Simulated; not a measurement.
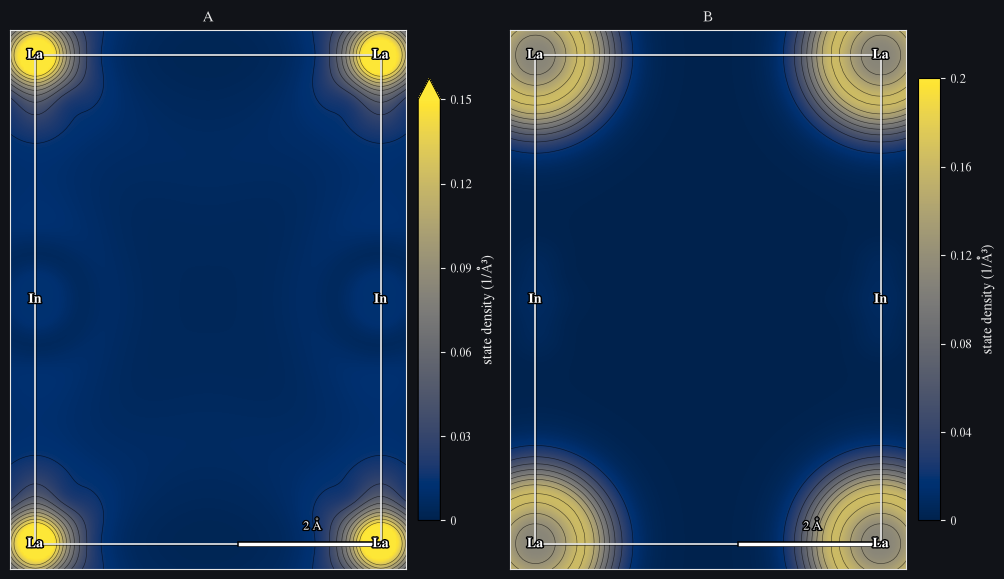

LaIn₃: densities of the states in two energy windows, on the (110) plane of the conventional cell.

Space group Pm-3m. The cell comes from a database of computed structures, not from a measurement.

All numbers below come from DFT PBE, scalar-relativistic, plane waves, PAW.

In a PAW calculation such maps are meaningful between the atoms, not at the nuclei.

The windows, about the Fermi level, are −16.54 to −16.29 eV and 0.0 to +1.2 eV. Which panel shows which?

Panel A: 0.0 to +1.2 eV, the empty states just over the Fermi level, mainly In 5p (40 %), La 5d (25 %) and La 4f (20 %) (semilocal functionals place f levels too near the Fermi level).
Panel B: −16.54 to −16.29 eV, a separate group of bands (semicore or deep states), mainly La 5p (90 %).
The characters are Löwdin shares on a minimal set of atomic orbitals.

Run times: of two timed runs behind this (inputs of 4 atoms), the shorter took 13 s of wall time and the longer 31 s, on one thread of Arm Neoverse N1. The hosts were shared, and the program was a development build.
